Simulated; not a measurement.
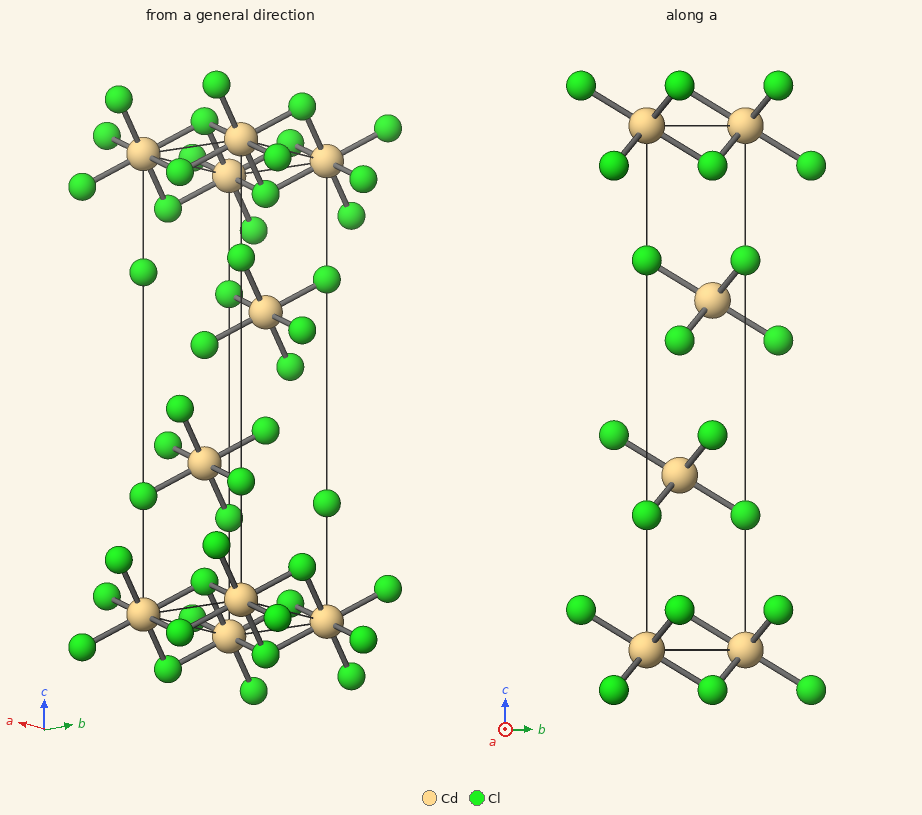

This ball-and-stick model is shown from a general direction and along the a axis. The edges of the conventional unit cell are marked. Some neighbours outside the box are added.

A stick is drawn for Cd–Cl up to 3.15 Å (cut-off distances).

The composition is CdCl2.

Name the structure type.

Cadmium chloride (CdCl₂) type.

Give the coordination environment of Cd.

Six Cl in a distorted octahedral arrangement.

How many neighbours does Cl have, and of what kind?

Three Cd in a trigonal pyramidal arrangement.

In how many dimensions do the bonds extend?

The contacts within bonding distance build CdCl2 layers parallel to (001).

The structure was taken from a structure as deposited in the Crystallography Open Database, with elements exchanged, so it need not be a known form of the compound. The cell was then strained or its atoms displaced on purpose. A calculation with the program used it as input.

At this level of theory the cell isn't at rest (compressed, at 11 GPa and forces up to 1.5 eV/Å), so its distances can differ from those at equilibrium, the more so the softer the solid.

The PBEsol single point behind this (3 atoms in its input) took 17 s on one thread (processor not recorded). The command was `dft run input.yaml --threads 1 --pin off --max-ram 1331MiB --backend cpu --events-out ev --progress --plain --runs-dir out`. The program was a development build.
